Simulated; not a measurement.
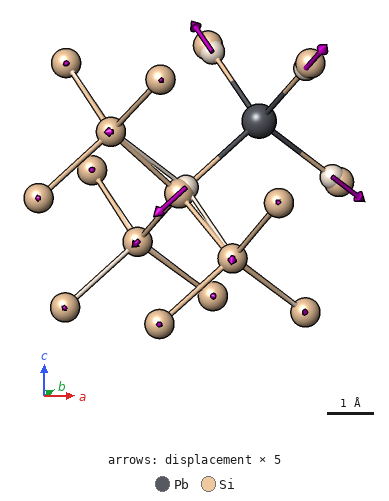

This is a relaxation of a defect cell of composition Si$_{31}$Pb. The starting structure is drawn faded, the final one solid; purple arrows show the displacements, 5 times their true length.

The picture is a ball-and-stick view of the atoms within 4.2 Å of the atom that moves most (axes of the conventional cell (2 times the calculation's cell) (origin shifted)), seen slightly off an axis. Lengths and directions refer to the drawn axes.

Level of theory: DFT PBEsol, scalar-relativistic, plane waves, PAW. Settings: plane-wave cutoff 420 eV; k-point mesh 2 × 2 × 2; occupations gaussian; smearing width 0.02 eV; mesh shifted by (0.5, 0.5, 0.5); no spin polarisation; atoms relaxed in a fixed cell; force threshold 0.03 eV/Å; at most 40 steps.

Which element moves most?

Answer. Silicon: up to 0.21 Å, against 0.00 Å for lead.

What happened in the run?

Answer. The largest moves, 0.21 Å, are those of Si atoms. Pb stays in place. The cell stays as it was. Among the contacts that change: Pb–Si 2.353 → 2.567 Å, Si–Si 2.353 → 2.328 Å. Among the angles between lasting bonds that change: Si–Si–Si 109.5° → 104.9°, Pb–Si–Si 109.5° → 105.2°, Si–Si–Si 109.5° → 113.4°. After 2 geometry steps the energy has fallen by 1.243 eV per cell of the calculation. Largest force component: 1.9 eV/Å at the start, 0.022 eV/Å at the end. The run took 9.8 s on 8 threads of Arm Neoverse V2 (shared host), peak memory 1 GiB.
